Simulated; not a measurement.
Cu (cell with a defect)

```
Cu
1.0
     1.28401   -6.67189   -4.19353
    -1.28401    6.67189   -4.19353
     6.42003    2.22396    4.19353
Cu
33
Direct
  0.54176 0.37890 0.16286
  0.28933 0.49973 0.03662
  0.74423 0.99115 0.05124
  0.29553 0.99447 0.55301
  0.55889 0.64781 0.41774
  0.03698 0.12226 0.40835
  0.29553 0.74251 0.30106
  0.77920 0.24906 0.28829
  0.04600 0.84467 0.20133
  0.55889 0.14115 0.91108
  0.28933 0.25272 0.78960
  0.56154 0.88460 0.67695
  0.04200 0.38860 0.65340
  0.77920 0.49091 0.53014
  0.03698 0.62863 0.91471
  0.74423 0.69300 0.75308
  0.43846 0.11540 0.32305
  0.25577 0.30700 0.24692
  0.71067 0.74728 0.21040
  0.22080 0.75094 0.71171
  0.44111 0.35219 0.58226
  0.96302 0.87774 0.59165
  0.22080 0.50909 0.46986
  0.70447 0.00553 0.44699
  0.95800 0.61140 0.34660
  0.44111 0.85885 0.08892
  0.25577 0.00885 0.94876
  0.45824 0.62110 0.83714
  0.95400 0.15533 0.79867
  0.70447 0.25749 0.69894
  0.96302 0.37137 0.08529
  0.71067 0.50027 0.96338
  0.00000 0.00000 0.00000
```

Computed without spin polarisation.

All numbers below come from DFT PBE, scalar-relativistic, plane waves, PAW.

**What can the converged electron localisation function tell about the bonding?**

Cu–Cu (2.47 Å): the ELF is about 0.20 at the midpoint; no localised pair shows between them.
Cu–Cu (2.52 Å): the ELF is about 0.20 at the midpoint (no localised pair shows between them).

**Metal or insulator at this level of theory?**

It has no gap at the Fermi level at this level of theory.

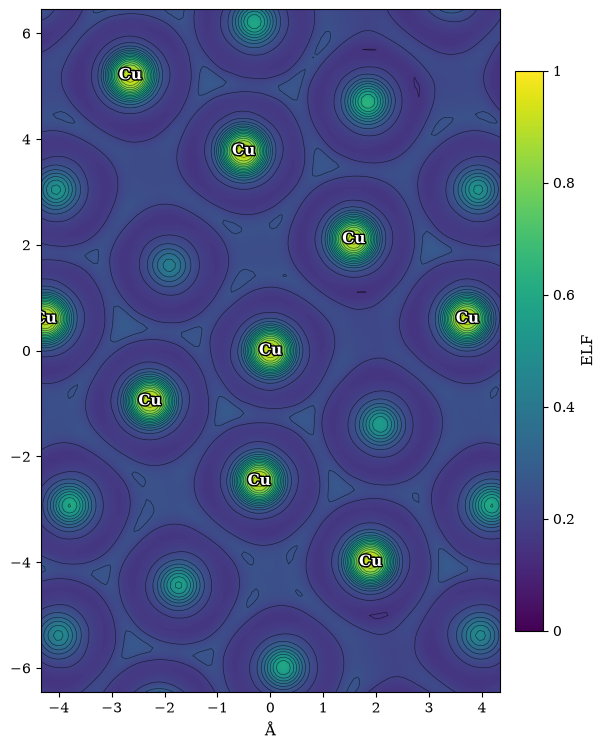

Computed electron localisation function on the (011) plane of the calculation cell. Atoms just off the plane (Cu, 0.3 Å away) can leave unmarked features too.

Core electrons are frozen (PAW), and the valence fields are smoothed inside the atomic spheres.

The PBE relaxation behind this (33 atoms in its input) took 8.1 min on 4 threads of Intel Xeon Platinum 8375C (Ice Lake), with a peak memory of 4.2 GiB. Command: `dft run input.yaml --threads 4 --pin off --max-ram 10240MiB --backend cpu --events-out ev --progress --plain --runs-dir out`. The host was shared with other jobs. The program was a development build.
